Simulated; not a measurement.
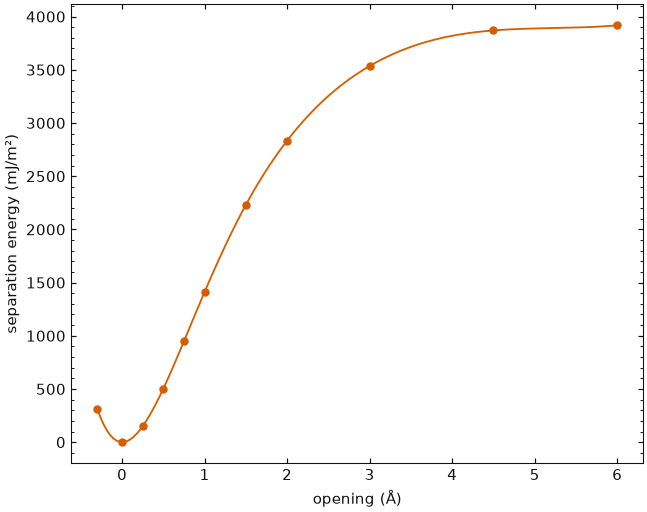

Plotted: separation energy against opening for TiAl, space group Pm-3m (No. 221).

Structure:
```xyz
6
Lattice="0.0000 -3.1565 0.0000 0.0000 0.0000 -3.1565 9.4694 0.0000 0.0000" Properties=species:S:1:pos:R:3 pbc="T T T"
Ti    2.3672    0.0000    0.0000
Ti    5.5237    0.0000    0.0000
Ti    8.6801    0.0000    0.0000
Al    0.7890   -1.5782   -1.5782
Al    3.9454   -1.5782   -1.5782
Al    7.1019   -1.5782   -1.5782
```

Method: rigid opening of a crystal across a plane by lengthening cell vector c along the normal, one cut a cell, unrelaxed, by plane-wave density functional theory with PAW datasets, free energies less that of the undisturbed cell; scalar-relativistic. Level: PBEsol, no spin polarisation.

| setting | value |
| --- | --- |
| wave cutoff | 420 eV |
| k mesh | 19×19×7 |
| occupations | Gaussian |
| smearing width | 0.15 eV |
| k shift | (0, 0, 0) (mesh steps) |
| start | relaxed |
| height of the cut | 0 (fraction of cell vector c) |

### What work of separation does the curve reach?

The energy levels off at about 3920 mJ/m², the work of separating the two rigid halves, or 1960 mJ/m² for each new face on average.

### Does the undistorted structure sit at the bottom of the curve?

Yes: the energy rises on both sides of the starting structure, which is therefore a minimum along this path.

Timing: 11 of the runs behind this (PBEsol single point; inputs of 6 atoms) took 15 to 52 s of wall time each (median 30 s), on 2 threads of Arm Neoverse V1. Launch command: `dft run input.yaml --threads 2 --pin off --max-ram 5120MiB --backend cpu --events-out ev --progress --plain --runs-dir out`. The hosts were shared, so the times are rough. The program was a development build.
